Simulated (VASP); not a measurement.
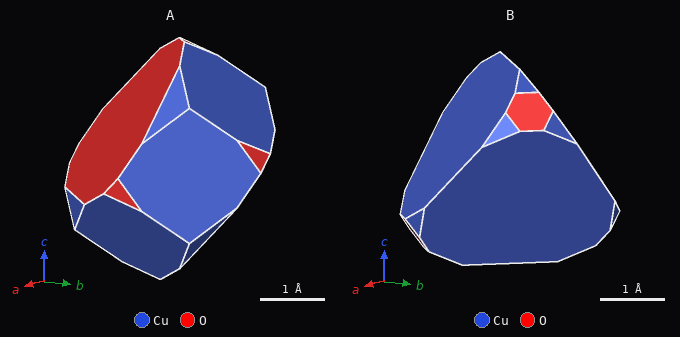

Computed Voronoi cells of the 2 sites of this structure, drawn to one scale and in one orientation; each face has the colour of the neighbour behind it.

Cu2O, space group Pn-3m:1 (No. 224), a = 4.307 Å, b = 4.307 Å, c = 4.307 Å, α = 90.00°, β = 90.00°, γ = 90.00°

```csv
site,Wyckoff,x,y,z
Cu,4c,0.2500,0.7500,0.2500
O,2a,0.0000,0.0000,0.0000
```

Origin: coordinates from a relaxation with VASP 6.6.1, VASP Kohn-Sham DFT of a periodic cell, PBE, VASP PAW PBE potentials, recommended.

Q: Which cell belongs to which site?

A: A is Cu (8 faces above 1 % of the solid angle, 14.8 Å³, facing Cu 52 %, O 48 %); B is O (4 faces above 1 % of the solid angle, 10.5 Å³, mostly facing Cu).

Run time: the PBE cell relaxation behind this (6 atoms in its input) took 2.6 min (wall time) on one MPI rank of Intel Xeon Platinum 8559C (Emerald Rapids). The host was shared with other jobs, which can slow a run.
